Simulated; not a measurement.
# VO2: what the fields show

Input

```
crystal:
  lattice:
    - [4.478754, 0.0, 0.0]
    - [0.0, 4.529512, 0.0]
    - [0.0, 0.0, 3.03751]
  atoms:
    - { symbol: V, position: [0.0, 0.0, 0.5], spin: 0.95 }
    - { symbol: V, position: [0.5, 0.5, 0.0], spin: 0.95 }
    - { symbol: O, position: [0.290267, 0.308326, 0.5] }
    - { symbol: O, position: [0.709733, 0.691674, 0.5] }
    - { symbol: O, position: [0.209733, 0.808326, 0.0] }
    - { symbol: O, position: [0.790267, 0.191674, 0.0] }
basis:
  ecutwfc: 420
kpoints:
  mp_grid: { grid: [6, 6, 10] }
hamiltonian:
  xc: pbe
  hubbard: { sites: [{ species: V, l: d, u_eff: 3.25 }] }
scf:
  occupations: { method: gaussian, width: 0.02 }
output:
  forces: true
  stress: true
  eigenvalues: true
  populations: true
  write_density: true
  write_potential: true
  elf: true
  volumetric_format: npy
magnetization:
  spin_polarized: true
```

Launched as:

```sh
dft run input.yaml --threads 2 --pin off --max-ram 5120MiB --backend cpu --events-out ev --progress --plain --runs-dir out
```

Below, planes, directions and counts refer to the conventional cell (a = 4.48 Å, b = 4.53 Å, c = 3.04 Å, α = 90.00°, β = 90.00°, γ = 90.00°).

Space group Pnnm; a structure from a database of computed crystals, not necessarily the ambient phase; computed pressure about −3 GPa in this cell; Hubbard U of 3.25 eV on V d only; spin-polarised.

All numbers below come from DFT PBE+U, scalar-relativistic, plane waves, PAW.

The density is the valence pseudo-density of a PAW calculation; it isn't the true density close to the nuclei.

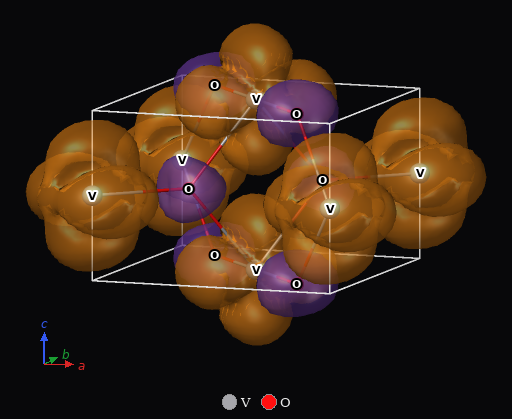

Figure 1. Isosurfaces of the spin density at +0.02 (orange) and −0.02 e/Å³ (purple), seen slightly off an axis. Sticks mark near contacts.

Q: Describe the spin distribution.

A: The spin density sits on V: +0.9 μB (×2) in one cell of 6 atoms, with smaller moments on O (up to −0.06 μB): parallel moments (a ferromagnetic arrangement) in this solution. The cell of the calculation (6 atoms) carries 2.0 μB of net spin moment.

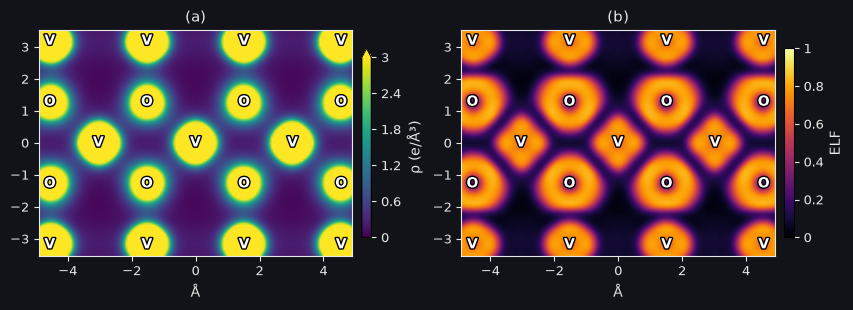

Figure 2. (a) valence electron density; (b) ELF on the (110) plane of the conventional cell.

Q: What do the fields say about this system?

A: The plane passes through V and O nuclei.
V–O (1.91 Å): ρ at the midpoint is about 0.8 e/Å³; the ELF peaks at about 0.85 in the valence shell of O, 0.6 Å from its nucleus, and is about 0.25 at the midpoint (no shared electron pair shows on this line).
V–O (1.99 Å): ρ at the midpoint is about 0.64 e/Å³; the ELF peaks at about 0.85 in the valence shell of O, 0.6 Å from its nucleus, and is about 0.20 at the midpoint (no localised pair shows between them).
Between the atoms the lowest density in this plane is 0.06 e/Å³.
The features right at V lie inside the PAW spheres, where the map follows smoothed inner orbitals and isn't to be read closely.

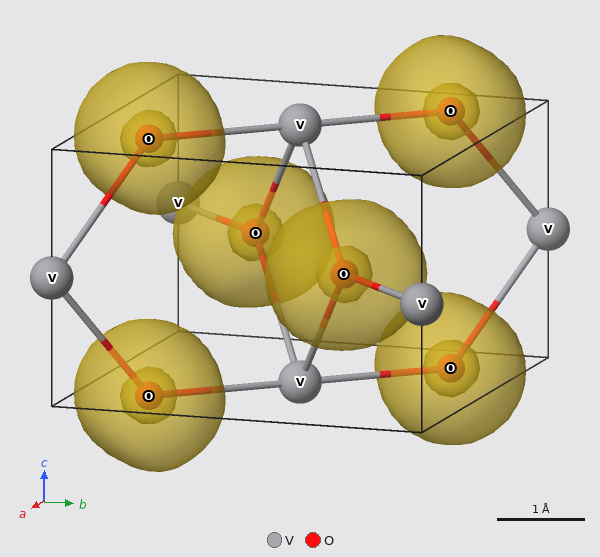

Figure 3. Isosurface of the ELF at 0.65 (yellow), seen slightly off an axis. Only the valence region is drawn (cores and ρ < 0.01 e/Å³ removed). Sticks mark near contacts.

Q: What do the ELF domains correspond to?

A: At this value the surface marks out four regions wrapped around O (the valence shell of each), counted in one cell of 6 atoms. Any copies at cell faces, edges or corners count once.

Q: Metal or insulator at this level of theory?

A: It is gapped, with a Kohn–Sham gap of 0.83 eV on the k-point mesh, an upper bound to the gap of this method.

Timing: the PBE+U single point behind this (6 atoms in its input) took 2.9 min on 2 threads of Arm Neoverse V1, with a peak memory of 1.6 GiB. The host was shared, and the program was a development build.
